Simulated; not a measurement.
This input was run:

```
crystal:
  lattice:
    - [4.5192470739, -5.0582375243, 0.0]
    - [4.5192470739, 5.0582375243, 0.0]
    - [0.0, 0.0, 8.924846775]
  atoms:
    - { symbol: Si, position: [0.3050604614, 0.0344566448, 0.9078262555] }
    - { symbol: Si, position: [0.4655433552, 0.1949395386, 0.5921737445] }
    - { symbol: Si, position: [0.0344566448, 0.3050604614, 0.0921737445] }
    - { symbol: Si, position: [0.1949395386, 0.4655433552, 0.4078262555] }
    - { symbol: Si, position: [0.9655433552, 0.6949395386, 0.9078262555] }
    - { symbol: Si, position: [0.6949395386, 0.9655433552, 0.0921737445] }
    - { symbol: Si, position: [0.8050604614, 0.5344566448, 0.5921737445] }
    - { symbol: Si, position: [0.5344566448, 0.8050604614, 0.4078262555] }
    - { symbol: O, position: [0.8219291482, 0.8219291482, 0.0] }
    - { symbol: O, position: [0.6353246511, 0.8646753489, 0.25] }
    - { symbol: O, position: [0.6780708518, 0.6780708518, 0.5] }
    - { symbol: O, position: [0.3240724238, 0.6759275762, 0.3799516886] }
    - { symbol: O, position: [0.1353246511, 0.3646753489, 0.25] }
    - { symbol: O, position: [0.8646753489, 0.6353246511, 0.75] }
    - { symbol: O, position: [0.1780708518, 0.1780708518, 0.0] }
    - { symbol: O, position: [0.3646753489, 0.1353246511, 0.75] }
    - { symbol: O, position: [0.0, 0.5, 0.0] }
    - { symbol: O, position: [0.1759275762, 0.8240724238, 0.8799516886] }
    - { symbol: O, position: [0.6759275762, 0.3240724238, 0.6200483114] }
    - { symbol: O, position: [0.8240724238, 0.1759275762, 0.1200483114] }
    - { symbol: O, position: [0.3219291482, 0.3219291482, 0.5] }
    - { symbol: O, position: [0.5, 0.0, 0.0] }
    - { symbol: O, position: [0.0, 0.5, 0.5] }
    - { symbol: O, position: [0.5, 0.0, 0.5] }
basis:
  ecutwfc: 420
kpoints:
  mp_grid: { grid: [4, 4, 4] }
  band_path:
    path:
      - [[0.0, 0.0, 0.0], [-0.5, 0.5, 0.0], [-0.44956011, 0.55043989, 0.0]]
      - [[0.44956011, 0.44956011, 0.0], [0.0, 0.0, 0.0], [0.0, 0.0, 0.5], [0.44956011, 0.44956011, 0.5]]
      - [[-0.44956011, 0.55043989, 0.5], [-0.5, 0.5, 0.5], [-0.5, 0.5, 0.0]]
      - [[0.0, 0.0, 0.0], [0.0, 0.5, 0.0], [0.0, 0.5, 0.5], [0.0, 0.0, 0.5], [-0.5, 0.5, 0.5]]
    npoints: 10
hamiltonian:
  xc: lda
scf:
  occupations: { method: gaussian, width: 0.02 }
  n_extra_bands: 60
output:
  forces: true
  stress: true
  eigenvalues: true
  populations: true
  dos: { projected: true, de: 0.02, nscf_kmesh: { grid: [6, 6, 6] } }
  bader: false
  write_density: true
  write_potential: true
  elf: true
  volumetric_format: npy
```

Run as:
```bash
dft run input.yaml --threads 4 --pin off --max-ram 10240MiB --backend cpu --events-out ev --progress --plain --runs-dir out
```

Predict the main features of the density of states.

There is a gap; over the k points computed it is 5.38 eV. By projected weight, the top eV of the valence band is O almost alone. The upper group of valence states starts about 3.5 eV under the valence-band top (which lies at −2.7 eV on this axis), with a gap beneath it; it holds about 64 electrons a cell.

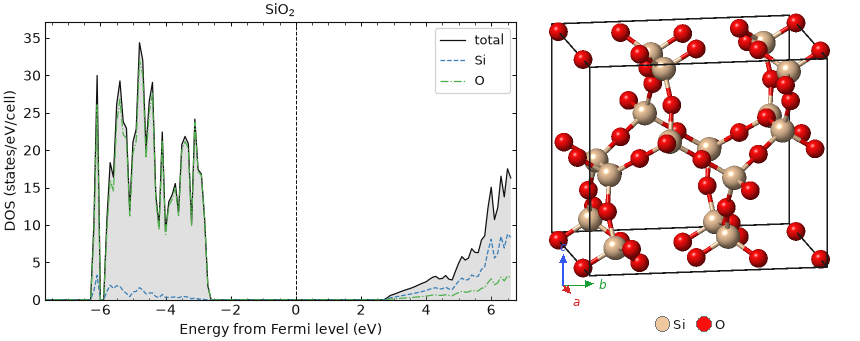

Density of states, beside the structure. Energies are counted from the Fermi level. The partial curves are projected on Löwdin-orthogonalised atomic shells; they sum to less than the total at higher energies, where shells without a projector contribute.

Run time: the LDA single point behind this (24 atoms in its input) needed 3.2 min of wall time on 4 threads of Intel Xeon at 2.5 GHz (Skylake/Cascade Lake), with a peak memory of 3.3 GiB. The host was shared with other jobs. The program was a development build.
